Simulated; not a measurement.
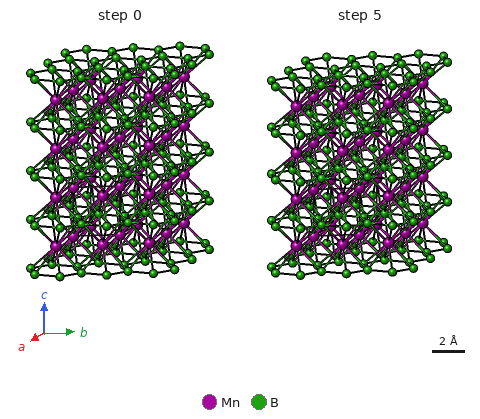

The structure of a crystal of MnB2 (a generated structure, set up in P6/mmm) (coarse preliminary run) before (left) and after (right) a relaxation, at one scale.

Style: ball-and-stick. Shown: the cell of the calculation, repeated 2 × 2 × 3 with one cell outlined, slightly off an axis.

Case: Fe → Mn on all its sites, cell and atoms relaxed.

Computed with an electronic-structure code, DFT r2SCAN, scalar-relativistic, plane waves, PAW. Settings: plane-wave cutoff 500 eV; k-point mesh 6 × 6 × 6; occupations gaussian; smearing width 0.1 eV; collinear spin; cell and atoms relaxed; force threshold 0.05 eV/Å; at most 60 steps.

### What changed between the two?

The atoms keep their places relative to the cell (all moves are under 0.005 Å). The drawn cell changes as follows: a = b 3.025 → 2.981 Å (−1.4 %), c 3.212 → 3.067 Å (−4.5 %); the volume changes by −7.2 %. Near-neighbour distances that change, for instance: B–Mn 2.373 → 2.305 Å, B–B 1.746 → 1.721 Å. The space group stays P6/mmm (No. 191). The energy falls by 27.8 meV per atom in 4 accepted moves (5 points after the start). All forces vanish by symmetry, so only the cell relaxes. Pressure: −9.87 GPa at the start and −0.29 GPa at the end. At 1 point the geometry stayed and the basis and grid were re-selected for the new cell (energy shift of 0.2 meV per atom at most each time). The run took 12 s on 1 thread of AMD EPYC 9R45 (Zen 5) (shared host), peak memory 0.44 GiB.
